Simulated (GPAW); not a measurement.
# SrNbO3 (Pm-3m) in GPAW: further runs

Runs on SrNbO3. Level: PBEsol. Tasks: relaxation of cell and atoms.

All numbers are computed with GPAW 26.7.0; they aren't measurements. Logs are shortened: lines on timing, memory, paths and dates and some standing lists are left out, and cuts for length are marked. The log counts tension as positive stress, the text compression.

### Step 1. The crystal as given

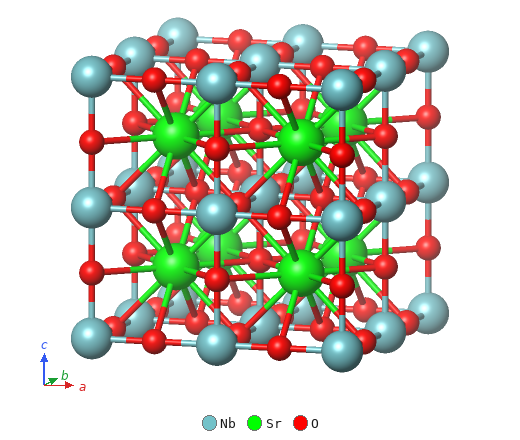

The structure, seen slightly off an axis (niobium teal, strontium green, oxygen red).

The cell comes from a database or a generator and needn't be the stable form of this composition.

### Step 2. Relaxation of cell and atoms, PBEsol

run.py

```python
from ase import Atoms
from ase.filters import FrechetCellFilter
from ase.io import write
from ase.optimize import BFGS
from gpaw import GPAW, PW, setup_paths

setup_paths.insert(0, '.')

atoms = Atoms(['Nb', 'Sr', 'O', 'O', 'O'],
              cell=[[4.0696897567, 0.0, 0.0],
                    [0.0, 4.0696897567, 0.0],
                    [0.0, 0.0, 4.0696897567]],
              scaled_positions=[[0.0, 0.0, 0.0],
                                [0.5, 0.5, 0.5],
                                [0.5, 0.0, 0.0],
                                [0.0, 0.0, 0.5],
                                [0.0, 0.5, 0.0]],
              pbc=True)

calc = GPAW(mode=PW(800),
            xc='PBEsol',
            kpts={'size': (6, 6, 6), 'gamma': True},
            occupations={'name': 'fermi-dirac', 'width': 0.05},
            nbands=37,
            convergence={'density': 1e-05, 'forces': 0.0001},
            maxiter=150,
            txt='gpaw.txt')
atoms.calc = calc
opt = BFGS(FrechetCellFilter(atoms), trajectory='relax.traj', logfile='-')
done = opt.run(fmax=0.02, steps=60)
calc.write('gs.gpw')
write('result.traj', atoms)
print('Converged:', done)
print('Cell:', atoms.cell.cellpar().round(4))
print('Volume:', round(atoms.get_volume(), 4))
print(atoms.get_scaled_positions().round(5))
```

Potentials or basis: PAW data sets generated in the run's folder for this functional, pw.

Started as:

```console
gpaw-setup -f PBEsol Nb O Sr
OMP_NUM_THREADS=1 python run.py
```

gpaw.txt:

```text
__  _  _
 | _ |_)|_||  |
 |__||  | ||/\| - 26.7.0

Input parameters:
  mode=PW(ecut=800.0),
  convergence={'density': 1e-05, 'forces': 0.0001},
  kpts=MonkhorstPack(size=(6, 6, 6), gamma=True),
  maxiter=150,
  nbands=37,
  occupations=Occupations(name='fermi-dirac', width=0.05),
  xc=XC(name='PBEsol')

Diagonalizing LCAO Hamiltonian
Converting LCAO to pw mode
   .---------.
  /|         |
 * |         |
 | |         |
 | |   Sr    |
 O .---------.
 |O         /
 Nb---O----*

Atoms  # Å, Bohr magnetons
|   | symbol |        x |        y |        z |    initial magnetic moments |
|---|--------|----------|----------|----------|-----------------------------|
| 0 |     Nb | 0.000000 | 0.000000 | 0.000000 | ( 0.0000,  0.0000,  0.0000) |
| 1 |     Sr | 2.034845 | 2.034845 | 2.034845 | ( 0.0000,  0.0000,  0.0000) |
| 2 |      O | 2.034845 | 0.000000 | 0.000000 | ( 0.0000,  0.0000,  0.0000) |
| 3 |      O | 0.000000 | 0.000000 | 2.034845 | ( 0.0000,  0.0000,  0.0000) |
| 4 |      O | 0.000000 | 2.034845 | 0.000000 | ( 0.0000,  0.0000,  0.0000) |

Unit cell  # Å
| periodic |        x |        y |        z |  lengths |    angles |
|----------|----------|----------|----------|----------|-----------|
|      yes | 4.069690 | 0.000000 | 0.000000 | 4.069690 | 90.000000 |
|      yes | 0.000000 | 4.069690 | 0.000000 | 4.069690 | 90.000000 |
|      yes | 0.000000 | 0.000000 | 4.069690 | 4.069690 | 90.000000 |

Number of symmetries: 48
Symmetry operations  # r_c * U_cc + t_c -> r_c
|    | kind |            matrix            |
|----|------|------------------------------|
|  0 |  E   |  1, 0, 0,  0, 1, 0,  0, 0, 1 |
|  1 |  σ   |  1, 0, 0,  0, 1, 0,  0, 0,-1 |
|  2 |  σ   |  1, 0, 0,  0, 0, 1,  0, 1, 0 |
|  3 |  C4  |  1, 0, 0,  0, 0, 1,  0,-1, 0 |
|  4 |  C4  |  1, 0, 0,  0, 0,-1,  0, 1, 0 |
|  5 |  σ   |  1, 0, 0,  0, 0,-1,  0,-1, 0 |
|  6 |  σ   |  1, 0, 0,  0,-1, 0,  0, 0, 1 |
|  7 |  C2  |  1, 0, 0,  0,-1, 0,  0, 0,-1 |
|  8 |  σ   |  0, 1, 0,  1, 0, 0,  0, 0, 1 |
[... 264 lines left out ...]
Forces  # eV/Ang
|        x |        y |        z |
|----------|----------|----------|
|  0.00000 |  0.00000 |  0.00000 |  # Nb   0
|  0.00000 | -0.00000 |  0.00000 |  # Sr   1
| -0.00000 |  0.00000 |  0.00000 |  # O    2
|  0.00000 |  0.00000 | -0.00000 |  # O    3
|  0.00000 | -0.00000 |  0.00000 |  # O    4

Interpolating wave functions to new cell
   .---------.
  /|         |
 * |         |
 | |         |
 | |   Sr    |
 O .---------.
 |O         /
 Nb---O----*

Atoms  # Å, Bohr magnetons
[... 312 lines left out ...]
| 3 |      O | -0.000000 |  0.000000 |  2.003921 | ( 0.0000,  0.0000,  0.0000) |
| 4 |      O | -0.000000 |  2.003921 | -0.000000 | ( 0.0000,  0.0000,  0.0000) |

Unit cell  # Å
| periodic |         x |         y |        z |  lengths |    angles |
|----------|-----------|-----------|----------|----------|-----------|
|      yes |  4.007842 | -0.000000 | 0.000000 | 4.007842 | 90.000000 |
|      yes | -0.000000 |  4.007842 | 0.000000 | 4.007842 | 90.000000 |
|      yes |  0.000000 | -0.000000 | 4.007842 | 4.007842 | 90.000000 |

Number of symmetries: 48
Symmetry operations  # r_c * U_cc + t_c -> r_c
|    | kind |            matrix            |
|----|------|------------------------------|
|  0 |  E   |  1, 0, 0,  0, 1, 0,  0, 0, 1 |
|  1 |  σ   |  1, 0, 0,  0, 1, 0,  0, 0,-1 |
|  2 |  σ   |  1, 0, 0,  0, 0, 1,  0, 1, 0 |
|  3 |  C4  |  1, 0, 0,  0, 0, 1,  0,-1, 0 |
|  4 |  C4  |  1, 0, 0,  0, 0,-1,  0, 1, 0 |
|  5 |  σ   |  1, 0, 0,  0, 0,-1,  0,-1, 0 |
|  6 |  σ   |  1, 0, 0,  0,-1, 0,  0, 0, 1 |
|  7 |  C2  |  1, 0, 0,  0,-1, 0,  0, 0,-1 |
|  8 |  σ   |  0, 1, 0,  1, 0, 0,  0, 0, 1 |
[... 253 lines left out ...]
No gap
No difference between direct/indirect transitions

Stress tensor  # eV/Ang^3
|         x |         y |         z |
|-----------|-----------|-----------|
| -0.002473 |  0.000000 |  0.000000 |
|  0.000000 | -0.002473 |  0.000000 |
|  0.000000 |  0.000000 | -0.002473 |

Forces  # eV/Ang
|        x |        y |        z |
|----------|----------|----------|
| -0.00000 | -0.00000 | -0.00000 |  # Nb   0
|  0.00000 |  0.00000 |  0.00000 |  # Sr   1
|  0.00000 | -0.00000 | -0.00000 |  # O    2
|  0.00000 |  0.00000 |  0.00000 |  # O    3
| -0.00000 |  0.00000 |  0.00000 |  # O    4

Interpolating wave functions to new cell

              Sr
       O
         O
       Nb   O

Atoms  # Å, Bohr magnetons
|   | symbol |         x |         y |         z |    initial magnetic moments |
|---|--------|-----------|-----------|-----------|-----------------------------|
| 0 |     Nb |  0.000000 | -0.000000 |  0.000000 | ( 0.0000,  0.0000,  0.0000) |
| 1 |     Sr |  2.005387 |  2.005387 |  2.005387 | ( 0.0000,  0.0000,  0.0000) |
| 2 |      O |  2.005387 |  0.000000 | -0.000000 | ( 0.0000,  0.0000,  0.0000) |
| 3 |      O | -0.000000 |  0.000000 |  2.005387 | ( 0.0000,  0.0000,  0.0000) |
| 4 |      O | -0.000000 |  2.005387 | -0.000000 | ( 0.0000,  0.0000,  0.0000) |

Unit cell  # Å
| periodic |         x |         y |        z |  lengths |    angles |
|----------|-----------|-----------|----------|----------|-----------|
|      yes |  4.010775 |  0.000000 | 0.000000 | 4.010775 | 90.000000 |
|      yes | -0.000000 |  4.010775 | 0.000000 | 4.010775 | 90.000000 |
|      yes |  0.000000 | -0.000000 | 4.010775 | 4.010775 | 90.000000 |

Number of symmetries: 48
Symmetry operations  # r_c * U_cc + t_c -> r_c
|    | kind |            matrix            |
|----|------|------------------------------|
|  0 |  E   |  1, 0, 0,  0, 1, 0,  0, 0, 1 |
|  1 |  σ   |  1, 0, 0,  0, 1, 0,  0, 0,-1 |
|  2 |  σ   |  1, 0, 0,  0, 0, 1,  0, 1, 0 |
|  3 |  C4  |  1, 0, 0,  0, 0, 1,  0,-1, 0 |
|  4 |  C4  |  1, 0, 0,  0, 0,-1,  0, 1, 0 |
|  5 |  σ   |  1, 0, 0,  0, 0,-1,  0,-1, 0 |
|  6 |  σ   |  1, 0, 0,  0,-1, 0,  0, 0, 1 |
|  7 |  C2  |  1, 0, 0,  0,-1, 0,  0, 0,-1 |
|  8 |  σ   |  0, 1, 0,  1, 0, 0,  0, 0, 1 |
[... 197 lines left out ...]
SCF iterations
|iter     | |      energy | eigst |  dens |force |
|---------|-|-------------|-------|-------|------|
|iter:   1| |  -43.976707 | -3.30 |       |      |
|iter:   2| |  -43.976532 | -5.72 | -2.75 |      |
|iter:   3| |  -43.976049c| -4.66 | -2.81 |      |
|iter:   4| |  -43.976081c| -6.26 | -3.53 |      |
|iter:   5| |  -43.976092c| -7.26 | -3.94 |      |
|iter:   6| |  -43.976095c| -7.99c| -4.26 |      |
|iter:   7| |  -43.976095c| -8.43c| -4.67 |      |
|iter:   8| |  -43.976095c| -9.75c| -5.91c|      |
|iter:   9| |  -43.976095c|-10.58c| -6.36c|-24.65c|

Converged in 9 steps
Energy contributions relative to reference atoms: (reference = -196395.098453)

Energy contributions:
  Kinetic:          34.891626
  Coulomb:         -40.928613
  Zero:             -0.016651
  External:          0.000000
  Xc:              -37.916168
  Entropy:          -0.012578
  Spinorbit:         0.000000
  ----------------------------
  Free energy:     -43.982384
  Extrapolated:    -43.976095
[... 38 lines left out ...]
Forces  # eV/Ang
|        x |        y |        z |
|----------|----------|----------|
| -0.00000 |  0.00000 |  0.00000 |  # Nb   0
|  0.00000 |  0.00000 | -0.00000 |  # Sr   1
| -0.00000 | -0.00000 |  0.00000 |  # O    2
|  0.00000 |  0.00000 |  0.00000 |  # O    3
|  0.00000 |  0.00000 |  0.00000 |  # O    4

# Writing to gs.gpw (mode='')
```

stdout:

```text
Step          Energy          fmax
BFGS:    0      -43.914418        0.630619
BFGS:    1      -43.930180        0.556422
BFGS:    2      -43.982288        0.031841
BFGS:    3      -43.982384        0.001663
Converged: True
Cell: [ 4.0108  4.0108  4.0108 90.     90.     90.    ]
Volume: 64.5186
[[0.  0.  0. ]
 [0.5 0.5 0.5]
 [0.5 0.  0. ]
 [0.  0.  0.5]
 [0.  0.5 0. ]]
```

Run time: 3 min. Hardware: 1 thread of Arm Neoverse V1, shared host; peak memory 0.28 GiB.

What came out:

```
Free energy                : -43.9824 eV
Relaxed volume             : 12.90 Å³/atom
Relaxed cell               : a = 4.011 Å, b = 4.011 Å, c = 4.011 Å, α = 90.00°, β = 90.00°, γ = 90.00°
Space group after relaxing : Pm-3m (No. 221)
Energy gained by relaxing  : 13.7 meV/atom
Ionic steps                : 4
Pressure after relaxing    : 0.0 GPa
Band gap on the k mesh     : none (metal or under the smearing width)
```

Step by step:
| step | energy change (eV) | largest force (eV/Å) | pressure (GPa) | volume (Å³) |
| --- | --- | --- | --- | --- |
| 1 | 0.0000 | 0.0000 | -7.49 | 67.40 |
| 2 | -0.0158 | 0.0000 | -6.65 | 67.04 |
| 3 | -0.0683 | 0.0000 | 0.40 | 64.38 |
| 4 | -0.0683 | 0.0000 | -0.02 | 64.52 |

Final structure:
```xyz
5
Lattice="4.0108 0.0000 0.0000 0.0000 4.0108 0.0000 0.0000 0.0000 4.0108" Properties=species:S:1:pos:R:3 pbc="T T T"
Nb    0.0000    0.0000    0.0000
Sr    2.0054    2.0054    2.0054
O     2.0054    0.0000    0.0000
O     0.0000    0.0000    2.0054
O     0.0000    2.0054    0.0000
```

Levels at points of the mesh, in eV from the Fermi level:
```
           k point  band 17  band 18  band 19  band 20  band 21  band 22  band 23  band 24
(0.00, 0.00, 0.00)    -4.72    -3.98    -3.98    -3.98    -1.18    -1.18    -1.18     1.74
(0.50, 0.00, 0.00)    -5.79    -5.42    -4.19    -4.19    -0.89     1.55     1.55     3.18
(0.50, 0.50, 0.00)    -5.11    -5.11    -4.67    -3.66     1.59     1.59     2.47     3.53
(0.50, 0.50, 0.50)    -7.42    -3.58    -3.58    -3.58     2.86     2.86     2.86     3.06
```

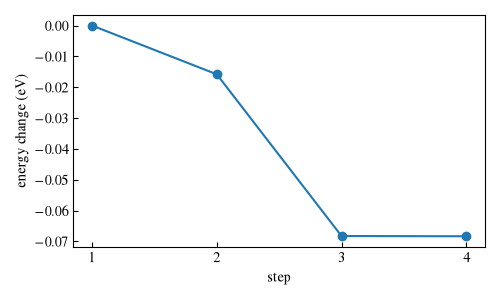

Energy along the run.

Caveat: the grids may change between steps; an odd number of electrons without spin polarisation forces a metal; a magnetic or distorted state may lie lower. Zero-point motion and thermal expansion aren't in these numbers.

### Step 3. Relaxation of cell and atoms, PBEsol, target pressure 2 GPa, at which the enthalpy is minimised

run.py, as its differences from that of step 2:

```diff
@@ -4,2 +4,3 @@
 from ase.optimize import BFGS
+from ase.units import GPa
 from gpaw import GPAW, PW, setup_paths
@@ -28,3 +29,3 @@
 atoms.calc = calc
-opt = BFGS(FrechetCellFilter(atoms), trajectory='relax.traj', logfile='-')
+opt = BFGS(FrechetCellFilter(atoms, scalar_pressure=2 * GPa), trajectory='relax.traj', logfile='-')
 done = opt.run(fmax=0.02, steps=60)
```

Potentials or basis: PAW data sets generated in the run's folder for this functional, pw.

Started as:

```console
gpaw-setup -f PBEsol Nb O Sr
OMP_NUM_THREADS=1 python run.py
```

Run time: 3 min. Hardware: 1 thread of Arm Neoverse V1, shared host; peak memory 0.28 GiB.

The run converged. Its results:

* Free energy: -43.9780 eV
* Relaxed volume: 12.77 Å³/atom
* Relaxed cell: a = 3.997 Å, b = 3.997 Å, c = 3.997 Å, α = 90.00°, β = 90.00°, γ = 90.00°
* Space group after relaxing: Pm-3m (No. 221)
* Energy change on relaxing (the enthalpy is what falls): -12.8 meV/atom
* Ionic steps: 4
* Pressure after relaxing: 2.0 GPa
* Band gap on the k mesh: none (metal or under the smearing width)

Step by step:
```csv
step,energy change (eV),largest force (eV/Å),pressure (GPa),volume (Å³)
1,0.0000,0.0000,-7.49,67.40
2,-0.0197,0.0000,-6.42,66.94
3,-0.0609,0.0000,2.62,63.65
4,-0.0640,0.0000,1.96,63.86
```

Final structure:
```
Nb Sr O
1.0
     3.99699    0.00000    0.00000
     0.00000    3.99699    0.00000
     0.00000    0.00000    3.99699
Nb Sr O
1 1 3
Direct
  0.00000 0.00000 0.00000
  0.50000 0.50000 0.50000
  0.50000 0.00000 0.00000
  0.00000 0.00000 0.50000
  0.00000 0.50000 0.00000
```

Levels at points of the mesh, in eV from the Fermi level:
| k point | band 17 | band 18 | band 19 | band 20 | band 21 | band 22 | band 23 | band 24 |
| --- | --- | --- | --- | --- | --- | --- | --- | --- |
| (0.00, 0.00, 0.00) | -4.77 | -4.00 | -4.00 | -4.00 | -1.20 | -1.20 | -1.20 | 1.72 |
| (0.50, 0.00, 0.00) | -5.84 | -5.49 | -4.21 | -4.21 | -0.90 | 1.58 | 1.58 | 3.26 |
| (0.50, 0.50, 0.00) | -5.15 | -5.15 | -4.68 | -3.69 | 1.62 | 1.62 | 2.50 | 3.57 |
| (0.50, 0.50, 0.50) | -7.49 | -3.62 | -3.62 | -3.62 | 2.91 | 2.91 | 2.91 | 3.07 |

Caveat: the grids may change between steps; an odd number of electrons without spin polarisation forces a metal; a magnetic or distorted state may lie lower.

### Step 4. Relaxation of cell and atoms, PBEsol, target pressure 5 GPa, at which the enthalpy is minimised

run.py, as its differences from that of step 3:

```diff
@@ -29,3 +29,3 @@
 atoms.calc = calc
-opt = BFGS(FrechetCellFilter(atoms, scalar_pressure=2 * GPa), trajectory='relax.traj', logfile='-')
+opt = BFGS(FrechetCellFilter(atoms, scalar_pressure=5 * GPa), trajectory='relax.traj', logfile='-')
 done = opt.run(fmax=0.02, steps=60)
```

Started as:

```console
gpaw-setup -f PBEsol Nb O Sr
OMP_NUM_THREADS=1 python run.py
```

Wall time 3.1 min (1 thread of Arm Neoverse V1, shared host); peak memory 0.31 GiB.

Results (log left out):

- Free energy: -43.9574 eV
- Relaxed volume: 12.59 Å³/atom
- Relaxed cell: a = 3.978 Å, b = 3.978 Å, c = 3.978 Å, α = 90.00°, β = 90.00°, γ = 90.00°
- Space group after relaxing: Pm-3m (No. 221)
- Energy change on relaxing (the enthalpy is what falls): -8.7 meV/atom
- Ionic steps: 4
- Pressure after relaxing: 4.9 GPa
- Band gap on the k mesh: none (metal or under the smearing width)

Step by step:
| step | energy change (eV) | largest force (eV/Å) | pressure (GPa) | volume (Å³) |
| --- | --- | --- | --- | --- |
| 1 | 0.0000 | 0.0000 | -7.49 | 67.40 |
| 2 | -0.0252 | 0.0000 | -6.07 | 66.80 |
| 3 | -0.0319 | 0.0000 | 6.05 | 62.60 |
| 4 | -0.0435 | 0.0000 | 4.93 | 62.93 |

Final structure:
```yaml
crystal:
  lattice:
    - [3.97756, 0.00000, 0.00000]
    - [0.00000, 3.97756, 0.00000]
    - [0.00000, 0.00000, 3.97756]
  atoms:
    - { symbol: Nb, position: [0.00000, 0.00000, 0.00000] }
    - { symbol: Sr, position: [0.50000, 0.50000, 0.50000] }
    - { symbol: O, position: [0.50000, 0.00000, 0.00000] }
    - { symbol: O, position: [0.00000, 0.00000, 0.50000] }
    - { symbol: O, position: [0.00000, 0.50000, 0.00000] }
```

Levels at points of the mesh, in eV from the Fermi level:
```csv
k point,band 18,band 19,band 20,band 21,band 22,band 23
"(0.00, 0.00, 0.00)",-4.03,-4.03,-4.03,-1.23,-1.23,-1.23
"(0.50, 0.00, 0.00)",-5.58,-4.24,-4.24,-0.91,1.62,1.62
"(0.50, 0.50, 0.00)",-5.21,-4.69,-3.74,1.67,1.67,2.55
"(0.50, 0.50, 0.50)",-3.66,-3.66,-3.66,2.98,2.98,2.98
```

Caveat: the grids may change between steps; an odd number of electrons without spin polarisation forces a metal; a magnetic or distorted state may lie lower. Zero-point motion and thermal expansion aren't in these numbers.

### Step 5. Relaxation of cell and atoms, PBEsol, target pressure 10 GPa, at which the enthalpy is minimised

run.py, as its differences from that of step 4:

```diff
@@ -29,3 +29,3 @@
 atoms.calc = calc
-opt = BFGS(FrechetCellFilter(atoms, scalar_pressure=5 * GPa), trajectory='relax.traj', logfile='-')
+opt = BFGS(FrechetCellFilter(atoms, scalar_pressure=10 * GPa), trajectory='relax.traj', logfile='-')
 done = opt.run(fmax=0.02, steps=60)
```

Started as:

```console
gpaw-setup -f PBEsol Nb O Sr
OMP_NUM_THREADS=1 python run.py
```

It took 3.1 min on 1 thread of Arm Neoverse V1, shared host; peak memory 0.31 GiB.

Results (log left out):

```
Free energy                                            : -43.8925 eV
Relaxed volume                                         : 12.31 Å³/atom
Relaxed cell                                           : a = 3.948 Å, b = 3.948 Å, c = 3.948 Å, α = 90.00°, β = 90.00°, γ = 90.00°
Space group after relaxing                             : Pm-3m (No. 221)
Energy change on relaxing (the enthalpy is what falls) : +4.2 meV/atom
Ionic steps                                            : 4
Pressure after relaxing                                : 9.8 GPa
Band gap on the k mesh                                 : none (metal or under the smearing width)
```

The path:
| step | energy change (eV) | largest force (eV/Å) | pressure (GPa) | volume (Å³) |
| --- | --- | --- | --- | --- |
| 1 | 0.0000 | 0.0000 | -7.49 | 67.40 |
| 2 | -0.0337 | 0.0000 | -5.49 | 66.56 |
| 3 | 0.0602 | 0.0000 | 12.00 | 60.97 |
| 4 | 0.0212 | 0.0000 | 9.83 | 61.54 |

Final structure:
```
Nb Sr O
1.0
     3.94800    0.00000    0.00000
     0.00000    3.94800    0.00000
     0.00000    0.00000    3.94800
Nb Sr O
1 1 3
Direct
  0.00000 0.00000 0.00000
  0.50000 0.50000 0.50000
  0.50000 0.00000 0.00000
  0.00000 0.00000 0.50000
  0.00000 0.50000 0.00000
```

Levels at points of the mesh, in eV from the Fermi level:
```tsv
k point	band 16	band 17	band 18	band 19	band 20	band 21	band 22	band 23	band 24	band 25
(0.00, 0.00, 0.00)	-4.95	-4.95	-4.08	-4.08	-4.08	-1.26	-1.26	-1.26	1.64	1.64
(0.50, 0.00, 0.00)	-6.01	-6.01	-5.72	-4.29	-4.29	-0.93	1.69	1.69	3.53	3.54
(0.50, 0.50, 0.00)	-6.75	-5.31	-5.31	-4.70	-3.82	1.74	1.74	2.62	3.72	4.74
(0.50, 0.50, 0.50)	-7.72	-7.72	-3.74	-3.74	-3.74	3.09	3.09	3.09	3.10	3.10
```

Caveat: the grids may change between steps; an odd number of electrons without spin polarisation forces a metal; a magnetic or distorted state may lie lower. Zero-point motion and thermal expansion aren't in these numbers.

### Step 6. Summary

```csv
cell,target pressure,gap on the mesh (eV),pressure (GPa)
relaxed,-,none,0.0
relaxed to 2 GPa,2 GPa,none,2.0
relaxed to 5 GPa,5 GPa,none,4.9
relaxed to 10 GPa,10 GPa,none,9.8
```

Alike in all rows: task relaxation of cell and atoms; level PBEsol; potentials or basis PAW data sets generated in the run's folder for this functional, pw; no spin polarisation; k mesh 6 × 6 × 6; cutoff (eV) 800; smearing fermi-dirac 0.05 eV.

Caveats: the grids may change between steps; an odd number of electrons without spin polarisation forces a metal; a magnetic or distorted state may lie lower.

Absolute energies hang on the potentials; compare differences alone.
